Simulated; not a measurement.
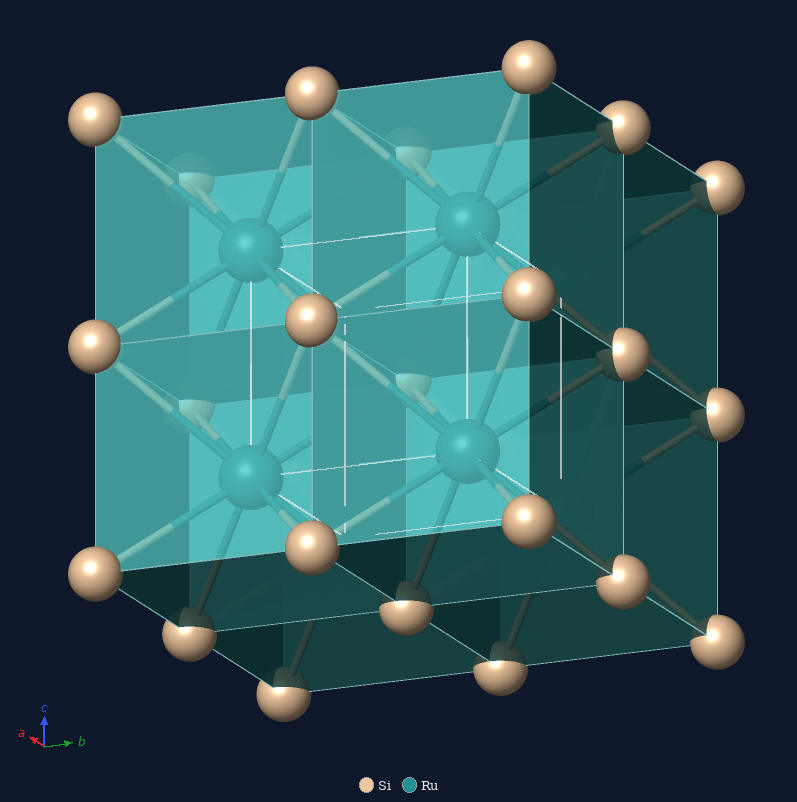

Structure drawing (polyhedral), viewed from a general direction. The wireframe shows the conventional unit cell. A few atoms beyond the faces are included. Cell: a = 2.823 Å, b = 2.823 Å, c = 2.823 Å, α = 90.00°, β = 90.00°, γ = 90.00°.

- The solid is SiRu.
- The atoms follow space group Pm-3m (No. 221); the Bravais lattice is primitive cubic.
- This arrangement goes by the name caesium chloride (CsCl, B2) type.
- The cell comprises 1 formula unit: 1 Si, 1 Ru.
- The polyhedra are RuSi8 cubes; they share corners, edges and faces.
- Around each Si lie eight Ru in a cubic arrangement at about 2.4 Å. The Ru atoms are each bonded to eight Si in a cubic arrangement at about 2.4 Å. Not all metal-metal contacts are counted.
- The bonds build a three-dimensional framework.

The structure was taken from a structure listed in the Materials Project. The cell was then strained or its atoms displaced on purpose. The program was used for an electronic-structure calculation on it.

At this level of theory the cell isn't at rest (compressed, at 39 GPa), so its distances can differ from those at equilibrium, the more so the softer the solid.

Timing: the PBE single point behind this (2 atoms in its input) took 5.9 s of wall time on one thread (processor not recorded). The command was `dft run input.yaml --threads 1 --pin off --max-ram 1331MiB --backend cpu --events-out ev --progress --plain --runs-dir out`. The program was a development build.
